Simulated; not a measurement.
**A Fermi-surface study of ThSi$_{2}$ in space group P6/mmm**

The calculation's input:

```yaml
crystal:
  lattice:
    - [3.985, 0.0, 0.0]
    - [-1.9925, 3.45111123, 0.0]
    - [0.0, 0.0, 4.22]
  atoms:
    - { symbol: Th, position: [0.0, 0.0, 0.0] }
    - { symbol: Si, position: [0.33333333, 0.66666667, 0.5] }
    - { symbol: Si, position: [0.66666667, 0.33333333, 0.5] }
basis:
  ecutwfc: 420
kpoints:
  mp_grid: { grid: [12, 12, 10] }
hamiltonian:
  xc: pbe
scf:
  occupations: { method: gaussian, width: 0.05 }
output:
  forces: true
  eigenvalues: true
  eigenstates:
    nscf_kmesh: { grid: [30, 30, 24] }
    top_band: c6
    de_dk: true
    localisation: true
  stress: true
checkpoint:
  write: ck
  compress: false
  write_wavefunctions: false
  write_every: 100000
```

Launched as:

```sh
dft run input.yaml --threads 1 --pin off --max-ram 3072MiB --backend cpu --events-out ev --progress --plain --runs-dir out
```

The calculation used DFT PBE, scalar-relativistic, plane waves, PAW; levels and slopes on a dense k mesh at the converged density. No spin polarisation. The levels come from a k mesh of 30×30×24 points. The geometry was not relaxed (residual pressure 7 GPa).

### 1. The sheets

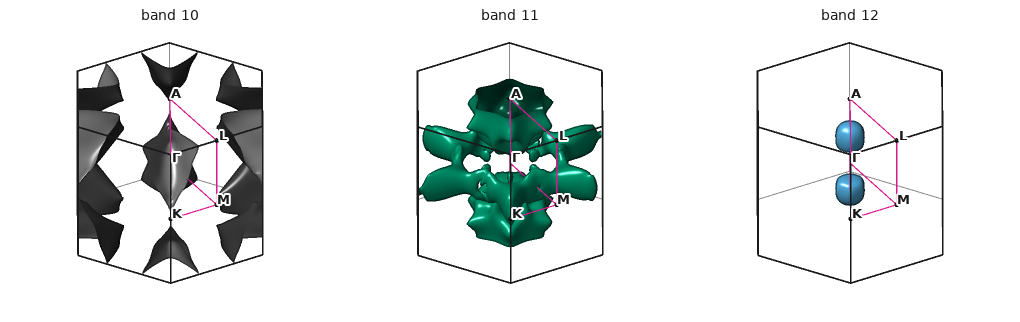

Fermi surface of this crystal. Each panel holds one band. The brighter face of a sheet looks towards empty states.

Summarise the topology of this Fermi surface.

Answer. Three bands cross the Fermi level; this is a three-dimensional metal.

Band 10: two hole pockets centred at H (each 6.6 % of the zone).
Band 11: one electron pocket in a ring or shell around A (8.0 % of the zone), one electron pocket in a ring or shell around Γ (4.5 % of the zone) and specks under 0.04 % of the zone, which the mesh doesn't resolve and which may come from the interpolation.
Band 12: two electron pockets on the Γ–A line (each 0.37 % of the zone).
A pocket cut by a face of the zone is counted once with the part on the opposite face.
The shape of the surface of band 10 and band 11 changes its kind within 0.06 eV of this level, so small parts may appear, vanish, join or separate.

### 2. Speeds

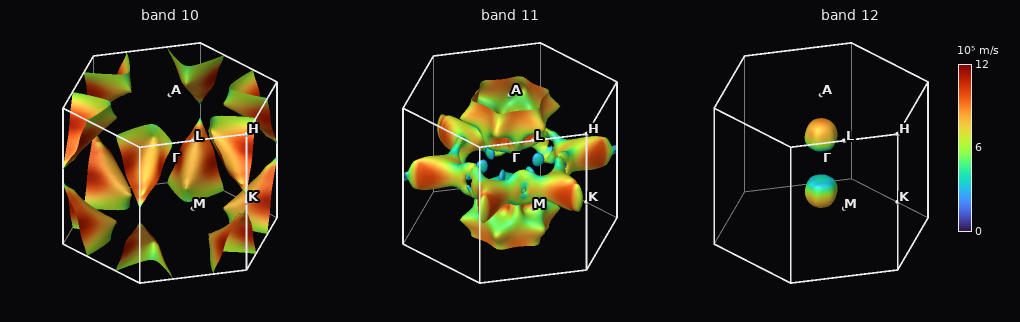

Fermi surface of this crystal, coloured by the Fermi speed.

How fast are the electrons on each sheet?

Answer. Band 10: 5.7 to 11 × 10⁵ m/s over most of the sheet, 8.0 × 10⁵ m/s on average over states. Band 11: 3.7 to 9.8 × 10⁵ m/s over most of the sheet, 6.2 × 10⁵ m/s on average over states. Band 12: 3.0 to 8.5 × 10⁵ m/s over most of the sheet, 5.8 × 10⁵ m/s on average over states.

Which of these bands adds most to the density of states at the Fermi level?

Answer. Band 11, with 0.88 of 1.4 states/eV per cell.

### 3. Cuts and bands

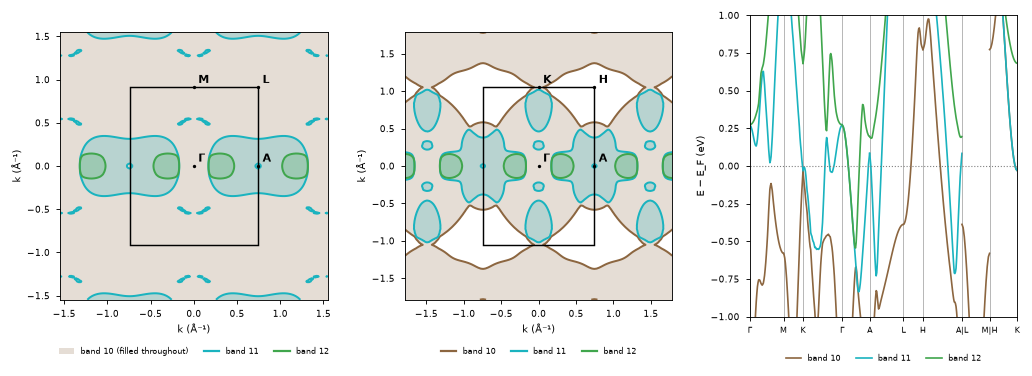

This crystal: cuts through the Fermi surface in the plane through Γ, A and M and the plane through Γ, A and K, filled states shaded, and the bands that cross the Fermi level.

Give each band's level at the labelled points, in eV from the Fermi level.

Answer.
```csv
band,Γ,A,K,H,M,L
band 10,below,below,−0.03,+0.77,−0.58,−0.39
band 11,+0.27,+0.08,−0.03,above,above,above
band 12,+0.27,+0.20,+0.68,above,above,above
```

Negative values are filled states; "above" and "below" lie outside the plotted window.

### 4. Weight on the atoms

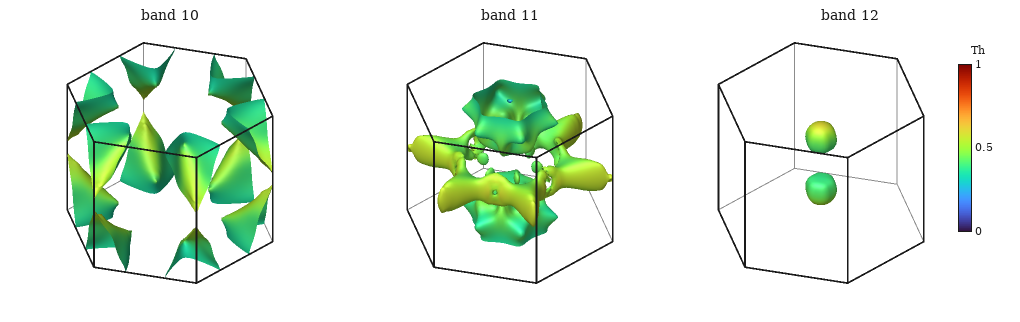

Fermi surface of this crystal, coloured by the weight of the states on Th (Voronoi cells).

On which elements do the states at the Fermi level lie?

Answer. Band 10: Si (58 %) and Th (42 %). Band 11: Si (54 %) and Th (46 %). Band 12: Si (56 %) and Th (44 %).

Spin-orbit coupling is left out; with Th it can split, shift or remove sheets. Necks and pockets thinner than about two mesh steps aren't resolved, so separate pockets may in truth be joined.

Time for the whole run: 50 s on 1 thread of Arm Neoverse V1, on a shared host, peak memory 0.75 GiB.
